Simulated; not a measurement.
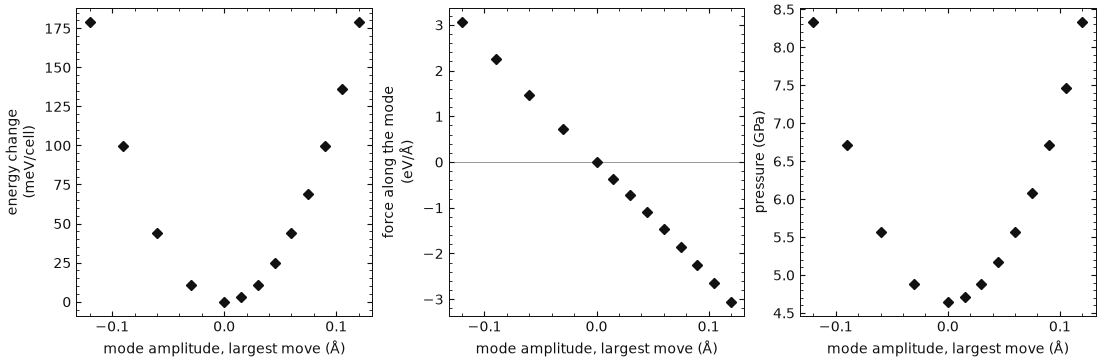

The plot gives the computed energy change, force along the mode and pressure against mode amplitude for Ag, space group Fm-3m (No. 225).

Starting cell:
```
CELL_PARAMETERS angstrom
0.00000 -2.04310 -2.04310
0.00000 2.04310 -2.04310
4.08620 0.00000 0.00000
ATOMIC_POSITIONS crystal
Ag 0.50000 0.50000 0.50000
Ag 0.00000 0.00000 0.00000
```

Displacement pattern for amplitude 1 (x, y, z for each atom, in the order of the cell):
| atom | x | y | z |
| --- | --- | --- | --- |
| Ag1 | 1.00 | 0.00 | 0.00 |
| Ag2 | −1.00 | 0.00 | 0.00 |

How it was computed, with an electronic-structure code: a normal mode of the cell frozen into a crystal at growing amplitude, by plane-wave density functional theory with PAW datasets, free energies less that of the undisturbed cell, pressure positive in compression; scalar-relativistic. Level: PBE, no spin polarisation.

- wave cutoff: 420 eV
- k mesh: 16×16×12
- occupations: Gaussian
- smearing width: 0.15 eV
- k shift: (0, 0, 0) (mesh steps)
- start: as given

The points at mode amplitude −0.09, −0.03, 0.06 and 0.12 follow from computed ones by symmetry.

> Is the given structure stable along this path?

Yes: the energy rises on both sides of the starting structure, which is therefore a minimum along this path.

> How does the force along the mode vary with mode amplitude?

It falls from 3.06 eV/Å at mode amplitude −0.120 Å to −3.06 eV/Å at 0.120 Å, and changes sign near 0.000 Å.

Caveats: reference crystal is not relaxed.

The computed values:

| mode amplitude, largest move (Å) | energy change (meV/cell) | force along the mode (eV/Å) | pressure (GPa) |
| --- | --- | --- | --- |
| −0.120 | 178.8 | 3.06 | 8.328 |
| −0.090 | 99.4 | 2.24 | 6.714 |
| −0.060 | 43.8 | 1.47 | 5.566 |
| −0.030 | 10.9 | 0.73 | 4.878 |
| 0.000 | 0.0 | 0.00 | 4.648 |
| 0.015 | 2.7 | −0.36 | 4.706 |
| 0.030 | 10.9 | −0.73 | 4.878 |
| 0.045 | 24.6 | −1.10 | 5.165 |
| 0.060 | 43.8 | −1.47 | 5.566 |
| 0.075 | 68.7 | −1.85 | 6.083 |
| 0.090 | 99.4 | −2.24 | 6.714 |
| 0.105 | 136.0 | −2.64 | 7.462 |
| 0.120 | 178.8 | −3.06 | 8.328 |

Run times: 9 of the runs behind this (PBE single point; inputs of 2 atoms) took 4.1 to 6.3 s of wall time each (median 4.8 s), on 2 threads of Intel Xeon Platinum 8488C (Sapphire Rapids). Launch command: `dft run input.yaml --threads 2 --pin off --max-ram 5120MiB --backend cpu --events-out ev --progress --plain --runs-dir out`. The hosts were shared, and the program was a development build.
